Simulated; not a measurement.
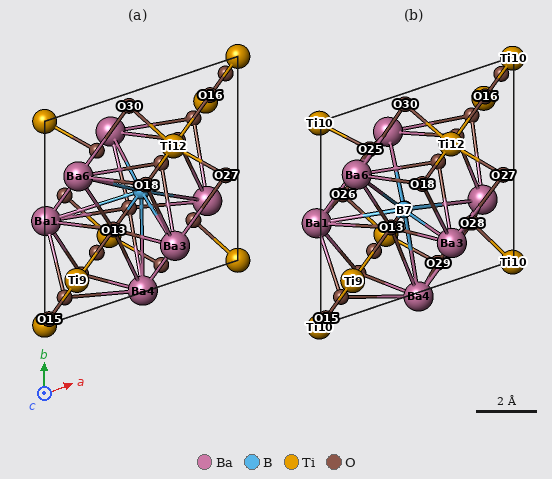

The structure of a defect cell of composition Ba$_{6}$Ti$_{5}$BO$_{18}$ before (left) and after (right) a relaxation, at one scale.

The picture is a ball-and-stick view of the cell of the calculation (origin shifted), seen along the c axis.

Level of theory: DFT PBE, scalar-relativistic, plane waves, PAW. Set-up: plane-wave cutoff 420 eV; k-point mesh 2 × 2 × 2; occupations gaussian; smearing width 0.02 eV; mesh shifted by (0.5, 0.5, 0.5); collinear spin; atoms relaxed in a fixed cell; force threshold 0.03 eV/Å; at most 40 steps.

### What changed between the two?

The largest move is that of the B atom, 0.81 Å along [−1 −1 0]. Largest moves by element: B 0.81 Å, O 0.22 Å, Ba 0.20 Å, Ti 0.15 Å. The cell stays as it was. Some distances before and after: B–O 1.846 → 1.298 Å, B–Ba 3.606 → 4.105 Å, B–Ba 3.450 → 3.023 Å, B–O 2.000 → 2.338 Å. Bond angles that change, for instance: B–O–Ti 172.0° → 150.2°, B–O–Ti 172.0° → 151.7°, Ba–O–B 95.7° → 113.3°. The energy falls by 4.104 eV per cell of the calculation in 10 accepted moves (11 points after the start). Largest force component: 3.7 eV/Å at the start, 0.011 eV/Å at the end. The line search rejected the trial step at point 6 of the run, counted from 0. Cost: 3.8 min on 8 threads of Arm Neoverse V1, with other jobs on the host, peak memory 1.9 GiB.

Limits of the set-up: the k-point mesh may be coarse for a cell with partly filled bands; the periodic images lie only 7.1 Å apart, so the values are limited by the cell's size.
